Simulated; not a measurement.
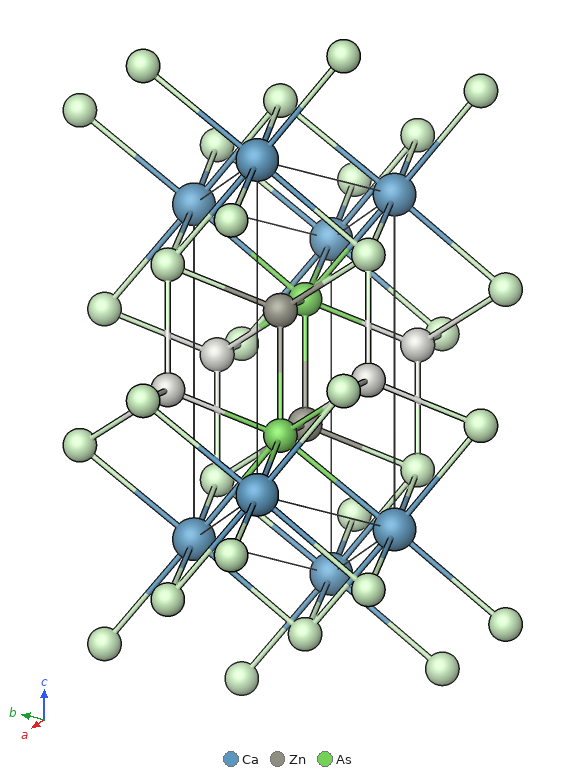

Ball-and-stick representation of a periodic structure, projected from a general direction. Lines trace the edges of the unit cell. Bonded neighbours in the next cells are drawn too, in fainter colours.

A stick is drawn for As–Ca up to 3.71 Å, As–Zn up to 3.13 Å (cut-off distances).

Determine the stoichiometry.

Answer. CaZn₂As₂. The cell holds 1 Ca, 2 Zn, 2 As, counting shared atoms by their share.

Give the coordination environment of Zn.

Answer. Four As in a tetrahedral arrangement.

Describe the environment of the Ca atoms.

Answer. Each Ca has six As in an octahedral arrangement.

How far does the bonding extend?

Answer. With all bonds counted the structure is a three-dimensional framework. Leaving out the bonds to Ca, what remains is ZnAs layers parallel to (001).

The model was built from a structure as deposited in the Crystallography Open Database. The cell was then strained or its atoms displaced on purpose. It was set up as input for a calculation with the program.

Run time: the PBEsol single point behind this (5 atoms in its input) was stopped at its time limit after 31 s of wall time on 4 threads of Arm Neoverse N1, with a peak memory of 0.72 GiB. The host was shared, so the time is rough. The program was a development build.
